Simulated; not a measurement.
## Electronic structure of TiS in real space

```xyz
2
Lattice="3.1700 0.0000 0.0000 -1.5850 2.7453 0.0000 0.0000 0.0000 3.1558" Properties=species:S:1:pos:R:3 pbc="T T T"
Ti    1.5850    0.9151    0.0000
S     0.0000    0.0000    1.5779
```

Space group P-6m2; a cell that goes back to a database of computed crystals (as listed there, or changed since), not necessarily the ambient phase; computed pressure about 7 GPa in this cell; computed without spin polarisation.

All numbers below come from DFT, PBEsol, PAW with the program's default frozen-core files, scalar-relativistic; relaxation of cell and atoms.

Core electrons are frozen (PAW), and the valence fields are smoothed inside the atomic spheres.

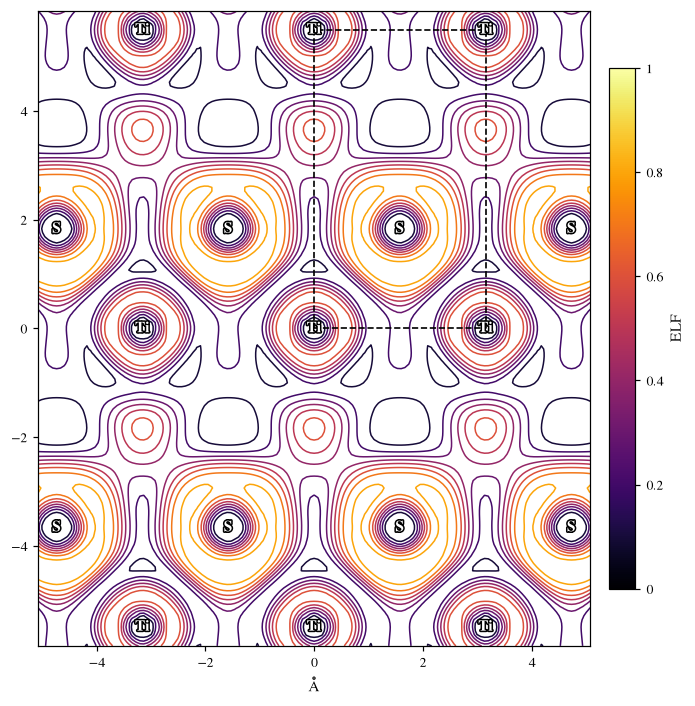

Figure 1. ELF on the (110) plane of the conventional cell.

What does the map show?

The section cuts through Ti and S sites.
Ti–S (2.42 Å): the ELF peaks at about 0.85 in the valence shell of S, 0.8 Å from its nucleus, and is about 0.40 at the midpoint.
The features right at Ti lie inside the PAW spheres, where the map follows smoothed inner orbitals and isn't to be read closely.

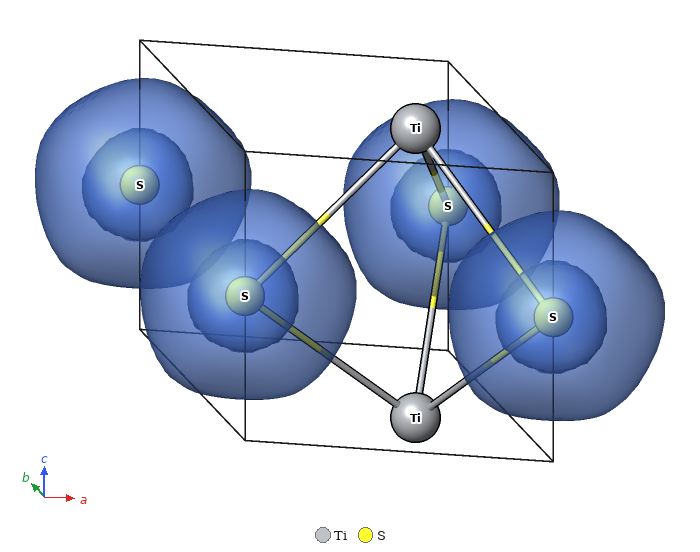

Figure 2. Isosurface of the electron localisation function at 0.7 (blue), seen at an oblique angle. Only the valence region is drawn (cores and ρ < 0.01 e/Å³ removed). Sticks mark near contacts.

What do the ELF domains correspond to?

The surface consists of one region wrapped around S (its valence shell), counted in one cell of 2 atoms. Any copies at cell faces, edges or corners count once.

Does the calculation give a band gap?

It has no gap at the Fermi level in this calculation; for some compounds with open d or f shells that is a failure of the functional, or of the magnetic order tried, and not a property.

Time and hardware: the PBEsol relaxation behind this (2 atoms in its input) took 33 s of wall time on one thread of Arm Neoverse V2, with a peak memory of 0.41 GiB. The command was `dft run input.yaml --threads 1 --pin off --max-ram 3072MiB --backend cpu --events-out ev --progress --plain --runs-dir out`. The host was shared, and the program was a development build.
